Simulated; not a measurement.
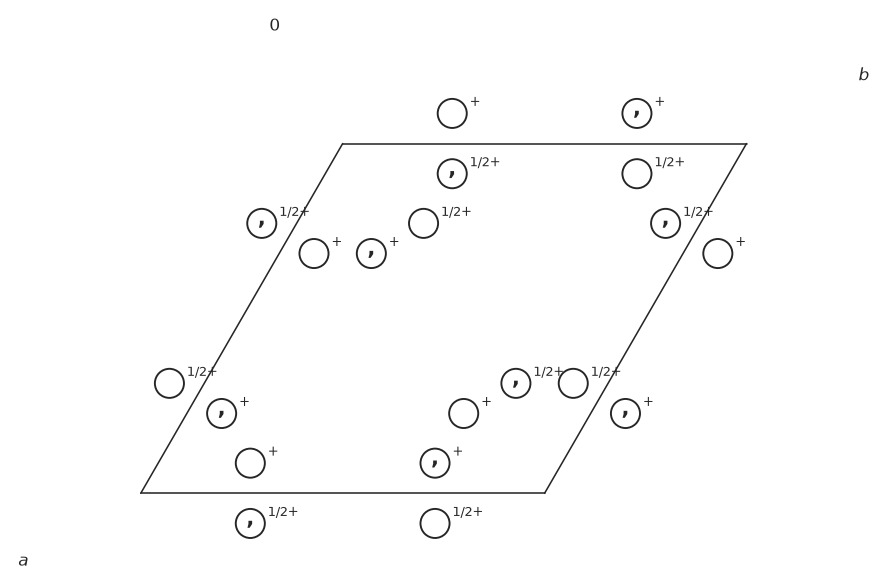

General positions of a space group, projected down c, computed from the operations of a computed or model structure of composition ZnSe.

A circle is a general position, a comma marks the mirror image, + and − with a fraction give the height (along the projection axis: ½+ is ½ plus the coordinate, − is its negative), and a split circle stands for two positions above each other.

**Identify the space group.**

No. 186, P6_3mc; primitive hexagonal, point group 6mm, 12 general positions a cell.

**Write the general positions (in any order).**

x, y, z; x−y, x, z+1/2; −y, x−y, z; −x, −y, z+1/2; −x+y, −x, z; y, −x+y, z+1/2; y, x, z+1/2; x, x−y, z; x−y, −y, z+1/2; −y, −x, z; −x, −x+y, z+1/2; −x+y, y, z

Run time: the PBE single point behind this (4 atoms in its input) took 23 s of wall time on one thread (processor not recorded). The program was a development build.
